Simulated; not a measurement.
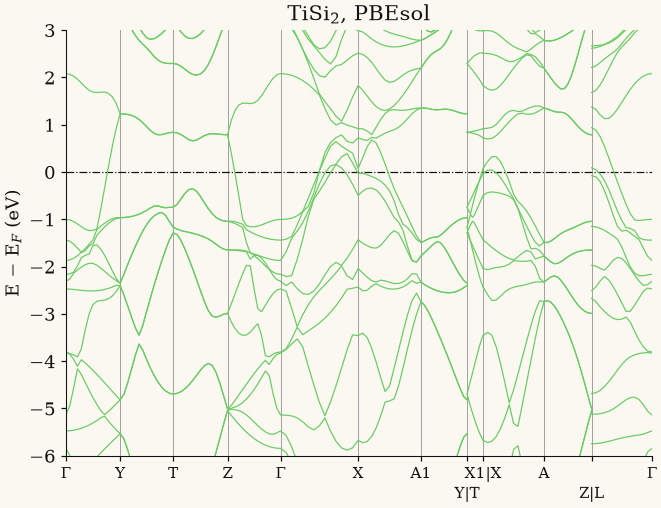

Band structure. Energies are counted from the Fermi level.

Structure: TiSi₂, space group Fddd, 6 atoms in the primitive cell; a = 5.90 Å, b = 4.85 Å, c = 4.76 Å, α = 75.68°, β = 52.84°, γ = 51.47°.

Computed with an electronic-structure code: PBEsol, built-in PAW, no spin polarisation, no spin-orbit coupling, 6×6×6 k mesh, 420 eV cutoff, Fermi-Dirac smearing of 0.05 eV.

Is there a gap at the Fermi level?

Answer. A metal: 4 bands cross the Fermi level along this path.

On which lines of the path do bands cross the Fermi level?

Answer. Bands cross the Fermi level on Γ–Y, Z–Γ, Γ–X, X–A1, T–X1, X–A and L–Γ, and not on Y–T, T–Z, A1–Y and A–Z.

Which levels at T lie nearest to the Fermi level?

Answer. At T the nearest levels lie 0.74 eV below and 0.84 eV above the Fermi level.

The PAW data sets were made with another functional. The k mesh is thin for a metal, so its Fermi level is uncertain. The cell is under a strain of −1 % (uniaxial). The cell is a database's computed one. In reduced coordinates of the cell that was run, Y is (0.5, 0, 0.5), T is (1, 0.5, 0.5), Z is (0.5, 0.5, 0), X is (0, 0.414, 0.414), A1 is (0.5, 0.246, 0.746), X1 is (1, 0.586, 0.586), A is (0.5, 0.754, 0.254) and L is (0.5, 0.5, 0.5).

The PBEsol band structure behind this (6 atoms in its input) took 8.7 s of wall time on 2 threads of Intel Xeon Platinum 8259CL (Skylake/Cascade Lake), with a peak memory of 0.56 GiB. The command was `dft run input.yaml --threads 2 --pin off --max-ram 5632MiB --backend cpu --events-out ev --progress --plain --runs-dir out`. The host was shared, so the time is rough. The program was a development build.
